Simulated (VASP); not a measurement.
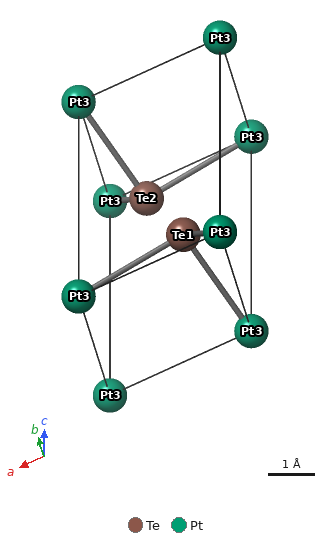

*The structure (ball-and-stick view of the cell of the calculation, seen at an oblique angle; atoms are numbered from 1 in the order of the input).*

Near neighbours in the crystal (not all of them lie inside the picture): Te has 3 Pt at 2.70 Å; Pt has 6 Te at 2.70 Å.

# Electronic-structure run of PtTe₂ (part 1 of 2)

The run: band-structure run of PtTe₂ (3 atoms in the cell). Method and program: Kohn-Sham DFT of a periodic cell, PBE with D3(BJ), VASP PAW PBE potentials, recommended, no spin polarisation (VASP 6.6.1).

The structure derives from an entry of the Crystallography Open Database.

OSZICAR:
```
N       E                     dE             d eps       ncg     rms          rms(c)
DAV:   1     0.105377907597E+03    0.10538E+03   -0.93347E+03  1800   0.104E+03
DAV:   2    -0.905734415855E+01   -0.11444E+03   -0.11060E+03  2222   0.194E+02
DAV:   3    -0.138197338128E+02   -0.47624E+01   -0.47013E+01  2136   0.397E+01
DAV:   4    -0.138813384689E+02   -0.61605E-01   -0.61567E-01  2246   0.500E+00
DAV:   5    -0.138825458760E+02   -0.12074E-02   -0.12074E-02  2108   0.649E-01    0.134E+01
RMM:   6    -0.136534460698E+02    0.22910E+00   -0.13613E+00  1808   0.676E+00    0.824E+00
RMM:   7    -0.135539093343E+02    0.99537E-01   -0.25443E-01  1814   0.281E+00    0.441E+00
RMM:   8    -0.135280424992E+02    0.25867E-01   -0.63743E-02  1883   0.178E+00    0.403E-01
RMM:   9    -0.135275067863E+02    0.53571E-03   -0.90017E-03  1990   0.608E-01    0.249E-01
RMM:  10    -0.135272556171E+02    0.25117E-03   -0.25928E-03  2036   0.351E-01    0.755E-02
RMM:  11    -0.135272446213E+02    0.10996E-04   -0.39268E-04  2050   0.139E-01    0.300E-02
RMM:  12    -0.135272313687E+02    0.13253E-04   -0.78011E-05  2149   0.569E-02    0.142E-02
RMM:  13    -0.135272301046E+02    0.12640E-05   -0.13157E-05  2183   0.227E-02    0.499E-03
RMM:  14    -0.135272302396E+02   -0.13504E-06   -0.22838E-06  2153   0.903E-03    0.186E-03
RMM:  15    -0.135272301271E+02    0.11260E-06   -0.61384E-07  1789   0.436E-03    0.128E-03
RMM:  16    -0.135272297236E+02    0.40345E-06   -0.10951E-07  1331   0.212E-03    0.244E-03
RMM:  17    -0.135272300759E+02   -0.35226E-06   -0.55547E-08  1234   0.152E-03    0.116E-03
RMM:  18    -0.135272300590E+02    0.16874E-07   -0.88919E-09   984   0.615E-04
   1 F= -.15226550E+02 E0= -.15226436E+02  d E =-.227561E-03
       N       E                     dE             ncg
DAV:   1     0.978865398288E+04   -0.16395E+05     1808
DAV:   2     0.412367448318E+04   -0.56650E+04     2280
DAV:   3     0.389555514305E+04   -0.22812E+03     2032
DAV:   4     0.389239616210E+04   -0.31590E+01     2202
DAV:   5     0.389232253156E+04   -0.73631E-01     2056
DAV:   6     0.389231982135E+04   -0.27102E-02     2222
DAV:   7     0.389231971372E+04   -0.10763E-03     2088
DAV:   8     0.389231970908E+04   -0.46344E-05     2154
DAV:   9     0.389231970891E+04   -0.17771E-06     1344
DAV:  10     0.389231970888E+04   -0.21817E-07     1164
       N       E                     dE             ncg
DAV:   1     0.104520329701E+05   -0.42561E+04     1800
DAV:   2     0.452279079224E+04   -0.59292E+04     2152
DAV:   3     0.423336715433E+04   -0.28942E+03     2184
DAV:   4     0.422897513418E+04   -0.43920E+01     2308
DAV:   5     0.422891114819E+04   -0.63986E-01     2186
DAV:   6     0.422890872067E+04   -0.24275E-02     2454
DAV:   7     0.422890866139E+04   -0.59280E-04     2182
DAV:   8     0.422890865863E+04   -0.27617E-05     1982
DAV:   9     0.422890865851E+04   -0.12025E-06     1420
DAV:  10     0.422890865850E+04   -0.12177E-07     1216
       N       E                     dE             ncg
DAV:   1     0.957974902997E+04   -0.23162E+05     1800
DAV:   2     0.400712287364E+04   -0.55726E+04     2212
DAV:   3     0.379272004369E+04   -0.21440E+03     2182
DAV:   4     0.378986938476E+04   -0.28507E+01     2354
DAV:   5     0.378981728405E+04   -0.52101E-01     2246
DAV:   6     0.378981548044E+04   -0.18036E-02     2368
DAV:   7     0.378981541130E+04   -0.69139E-04     2210
DAV:   8     0.378981540825E+04   -0.30488E-05     2074
DAV:   9     0.378981540813E+04   -0.12801E-06     1582
DAV:  10     0.378981540811E+04   -0.15030E-07     1196
       N       E                     dE             ncg
DAV:   1     0.156163901619E+05   -0.18020E+05     1296
DAV:   2     0.116038644873E+05   -0.40125E+04     1586
DAV:   3     0.114542084932E+05   -0.14966E+03     1526
DAV:   4     0.114522590157E+05   -0.19495E+01     1594
DAV:   5     0.114522134253E+05   -0.45590E-01     1552
DAV:   6     0.114522117594E+05   -0.16658E-02     1620
DAV:   7     0.114522116907E+05   -0.68789E-04     1572
DAV:   8     0.114522116877E+05   -0.29513E-05     1544
DAV:   9     0.114522116876E+05   -0.11504E-06     1088
DAV:  10     0.114522116876E+05   -0.14123E-07      862
```

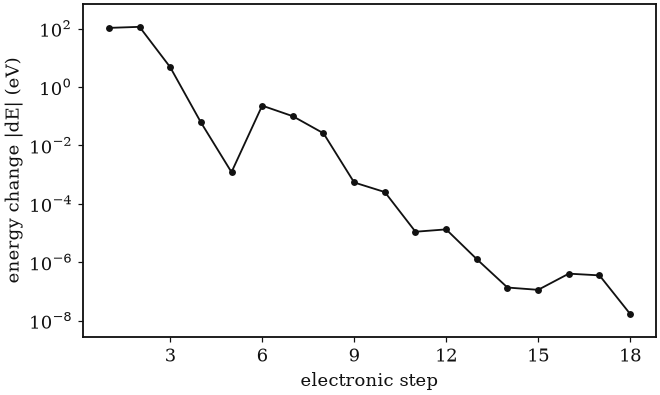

*Convergence of the self-consistent field: energy change |dE| against the electronic step.*

It takes 18 electronic steps. The density is held fixed in the first few steps, and dE rises again when its update begins.

Parts of OUTCAR:
```
SYSTEM = Te2Pt
   EDIFF = 1E-7
   ENCUT = 520
   GGA = PE
   ISIF = 2
   ISMEAR = 0
   IVDW = 12
   LASPH = .TRUE.
   LREAL = .FALSE.
   NELM = 80
   PREC = Accurate
 IVDW          = 12
 VDW_S6        =  1.00000000  s6, scaling of the dipole-dipole dispersion
 VDW_S8        =  0.78750002  s8, scaling of the dipole-quadrupole dispersion
 VDW_A1        =  0.42890000  a1, scaling of the critical radii
 VDW_A2        =  4.44070005  a2, offset of the critical radii
 VDW_RADIUS    = 50.20216178  two-body interaction cutoff (in Angstroms)
 VDW_CNRADIUS  = 21.16708996  CN, coordination number cutoff (in Angstroms)

 ion  position               nearest neighbor table
   1  0.333  0.667  0.267-   3 2.70   3 2.70   3 2.70   2 3.34   2 3.34   2 3.34   2 3.59   2 3.59
                             2 3.59
   2  0.667  0.333  0.733-   3 2.70   3 2.70   3 2.70   1 3.34   1 3.34   1 3.34   1 3.59   1 3.59
                             1 3.59
   3  0.000  0.000  0.000-   1 2.70   2 2.70   2 2.70   1 2.70   2 2.70   1 2.70

  LATTYP: Found a hexagonal cell.
 ALAT       =     4.0477878277
 C/A-ratio  =     1.2601005156

  Lattice vectors:

 A1 = (   4.0477878277,   0.0000000000,   0.0000000000)
 A2 = (  -2.0238939139,   3.5054870888,   0.0000000000)
 A3 = (   0.0000000000,   0.0000000000,   5.1006195286)

Analysis of symmetry for initial positions (statically):
=====================================================================
 Subroutine PRICEL returns:
 Original cell was already a primitive cell.

 Routine SETGRP: Setting up the symmetry group for a
 hexagonal supercell.

 Subroutine GETGRP returns: Found 12 space group operations
 (whereof 12 operations were pure point group operations)
 out of a pool of 24 trial point group operations.

The static configuration has the point symmetry D_3d.

Analysis of symmetry for dynamics (positions and initial velocities):
=====================================================================
 Subroutine PRICEL returns:
 Original cell was already a primitive cell.

 Routine SETGRP: Setting up the symmetry group for a
 hexagonal supercell.

 Subroutine GETGRP returns: Found 12 space group operations
 (whereof 12 operations were pure point group operations)
 out of a pool of 24 trial point group operations.

The dynamic configuration has the point symmetry D_3d.

 Subroutine INISYM returns: Found 12 space group operations
 (whereof 12 operations are pure point group operations),
 and found     1 'primitive' translations

----------------------------------------------------------------------------------------

                                     Primitive cell

  volume of cell :      72.3751

  direct lattice vectors                    reciprocal lattice vectors
     4.047787828  0.000000000  0.000000000     0.247048522  0.142633531  0.000000000
    -2.023893914  3.505487089  0.000000000     0.000000000  0.285267061  0.000000000
     0.000000000  0.000000000  5.100619529     0.000000000  0.000000000  0.196054615

  length of vectors
     4.047787828  4.047787828  5.100619529     0.285267061  0.285267061  0.196054615

  position of ions in fractional coordinates (direct lattice)
     0.333333330  0.666666670  0.266706972
     0.666666670  0.333333330  0.733293028
     0.000000000  0.000000000  0.000000000

  ion indices of the primitive-cell ions
   primitive index   ion index
                 1           1
                 2           2
                 3           3

----------------------------------------------------------------------------------------

 KPOINTS: k-points

Automatic generation of k-mesh.
 Grid dimensions read from file:
 generate k-points for:    9    9    5

 Generating k-lattice:

  Cartesian coordinates                     Fractional coordinates (reciprocal lattice)
     0.027449836  0.015848170  0.000000000     0.111111111 -0.000000000  0.000000000
     0.000000000  0.031696340  0.000000000     0.000000000  0.111111111  0.000000000
     0.000000000  0.000000000  0.039210923     0.000000000  0.000000000  0.200000000

  Length of vectors
     0.031696340  0.031696340  0.039210923

  Shift w.r.t. Gamma in fractional coordinates (k-lattice)
     0.000000000  0.000000000  0.000000000

 Subroutine IBZKPT returns following result:
 ===========================================

 Found     50 irreducible k-points:

 Following reciprocal coordinates:
            Coordinates               Weight
  0.000000  0.000000  0.000000      1.000000
  0.111111  0.000000  0.000000      6.000000
  0.222222  0.000000  0.000000      6.000000
  0.333333  0.000000  0.000000      6.000000
  0.444444  0.000000  0.000000      6.000000
  0.111111  0.111111  0.000000      6.000000
  0.222222  0.111111  0.000000     12.000000
  0.333333  0.111111  0.000000     12.000000
  0.444444  0.111111  0.000000      6.000000
  0.222222  0.222222  0.000000      6.000000
  0.333333  0.222222  0.000000     12.000000
  0.333333  0.333333  0.000000      2.000000
  0.000000  0.000000  0.200000      2.000000
  0.111111  0.000000  0.200000      6.000000
  0.000000  0.111111  0.200000      6.000000
  0.222222  0.000000  0.200000      6.000000
  0.000000  0.222222  0.200000      6.000000
  0.333333  0.000000  0.200000      6.000000
  0.000000  0.333333  0.200000      6.000000
  0.444444  0.000000  0.200000      6.000000
  0.000000  0.444444  0.200000      6.000000
  0.111111  0.111111  0.200000     12.000000
  0.222222  0.111111  0.200000     12.000000
 -0.111111  0.333333  0.200000     12.000000
 [... further k-points ...]
   k-points           NKPTS =     50   k-points in BZ     NKDIM =     50   number of bands    NBANDS=     18
   number of dos      NEDOS =    301   number of ions     NIONS =      3
   total plane-waves  NPLWV =  36000
   dimension x,y,z NGX =    30 NGY =   30 NGZ =   40
   dimension x,y,z NGXF=    60 NGYF=   60 NGZF=   80
   ions per type =               2   1
   NGX,Y,Z   is equivalent  to a cutoff of  12.32, 12.32, 13.04 a.u.
   NGXF,Y,Z  is equivalent  to a cutoff of  24.64, 24.64, 26.07 a.u.
 SYSTEM =  Te2Pt
   PREC   = accura    normal or accurate (medium, high low for compatibility)
   ISTART =      0    job   : 0-new  1-cont  2-samecut
   ICHARG =      2    charge: 1-file 2-atom 10-const
   ISPIN  =      1    spin polarized calculation?
   LNONCOLLINEAR =      F non collinear calculations
   LSORBIT =      F    spin-orbit coupling
   LASPH  =      T    aspherical Exc in radial PAW
   ENCUT  =  520.0 eV  38.22 Ry    6.18 a.u.   7.53  7.53  9.48*2*pi/ulx,y,z
   NELM   =     80;   NELMIN=  2; NELMDL= -5     # of ELM steps
   EDIFF  = 0.1E-06   stopping-criterion for ELM
   LREAL  =      F    real-space projection
   EDIFFG = 0.1E-05   stopping-criterion for IOM
   NSW    =      0    number of steps for IOM
   IBRION =     -1    ionic relax: 0-MD 1-quasi-New 2-CG
   NFREE  =      0    steps in history (QN), initial steepest desc. (CG)
   ISIF   =      2    stress and relaxation
   ISYM   =      2    0-nonsym 1-usesym 2-fastsym
   POTIM  = 0.5000    time-step for ionic-motion
   TEBEG  =    0.0;   TEEND  =   0.0 temperature during run
   PSTRESS=    0.0 pullay stress
   NELECT =      22.0000    total number of electrons
   NUPDOWN=      -1.0000    fix difference up-down
   EMIN   =  10.00;   EMAX   =-10.00  energy-range for DOS
   EFERMI =   0.00;   METHOD = LEGACY
   ISMEAR =     0;   SIGMA  =   0.03  broadening in eV -4-tet -1-fermi 0-gaus
   EFERMI_NEDOS =   21; number of points for ismear=-14 and -15
   IALGO  =     68    algorithm
   IMIX   =      4    mixing-type and parameters
     AMIX     =   0.40;   BMIX     =  1.00
     AMIX_MAG =   1.60;   BMIX_MAG =  1.00
  volume/ion in A,a.u.               =      24.13       162.80
  Fermi-wavevector in a.u.,A,eV,Ry     =   1.100743  2.080103 16.485306  1.211636
  Thomas-Fermi vector in A             =   2.237159
   LORBIT       =      0    0 simple, 1 ext, 2 COOP (PROOUT), +10 PAW based schemes
   GGA     = PE    functional components
   LHFCALC =     F    Hartree Fock is set to
   AEXX    =    0.0000 exact exchange contribution
   IVDW    =    12    specifies the selected vdW correction
   LEPSILON=     F    determine dielectric tensor
   LRPA    =     F    only Hartree local field effects (RPA)
 non-spin polarized calculation
 RMM-DIIS sequential band-by-band and
 Gauss-broadening in eV      SIGMA  =   0.03
  energy-cutoff  :      520.00
  volume of cell :       72.38
 maximum number of plane-waves:      1975
 NGX is ok and might be reduce to    30
   NGX = 15   NGY = 15   NGZ = 19

 number of electron      21.9999996 magnetization

 Free energy of the ion-electron system (eV)
  ---------------------------------------------------
  ext. energy  EPLUGINS =         0.00000000
  ---------------------------------------------------
  free energy    TOTEN  =       -13.52723006 eV

  energy without entropy =      -13.52700250  energy(sigma->0) =      -13.52711628

 the core state eigenenergies are
   1-  1s -31608.1087  2s  -4835.6435  2p  -4339.0442  3s   -951.8431  3p   -790.5013
       3d   -546.7510  4s   -151.3251  4p   -101.3618  4d    -28.6752
   2-  1s -31608.1087  2s  -4835.6435  2p  -4339.0442  3s   -951.8431  3p   -790.5013
       3d   -546.7510  4s   -151.3251  4p   -101.3618  4d    -28.6752
   3-  1s -78390.0662  2s -13759.7273  2p -11919.9963  3s  -3223.5989  3p  -2688.0996
       3d  -2108.4705  4s   -683.9233  4p   -508.3695  4d   -295.4460  4f    -58.8603
       5s    -90.3685  5p    -44.4892

 E-fermi :   8.8111     XC(G=0): -10.6236     alpha+bet :-13.3675

 val. band max:        8.7776164382   @ k =   0.3333   0.2222   0.0000
 cond. band min:       8.8654463962   @ k =   0.4444   0.1111   0.0000
 fundamental gap:      0.0878299579
 Fermi energy:         8.8110987728

 k-point     1 :       0.0000    0.0000    0.0000
  band No.  band energies     occupation
      1      -5.2325      2.00000
      2      -1.6268      2.00000
      3       2.1057      2.00000
      4       3.2101      2.00000
      5       3.2101      2.00000
      6       5.1709      2.00000
      7       5.1709      2.00000
      8       6.2136      2.00000
      9       8.3836      2.00000
     10       8.3836      2.00000
     11       9.6556      0.00000
     12       9.6556      0.00000
     13      10.4734      0.00000
     14      11.4725      0.00000
     15      13.0816      0.00000
     16      14.8049      0.00000
     17      14.8049      0.00000
     18      18.2660      0.00000
```

The PBE+D3(BJ) band structure behind this (3 atoms in its input) took 82 s of wall time on one MPI rank of Intel Xeon 6975P-C (Granite Rapids). Launch command: `mpirun -np 1 vasp_std > vasp.out`. The host was shared, so the time is rough.
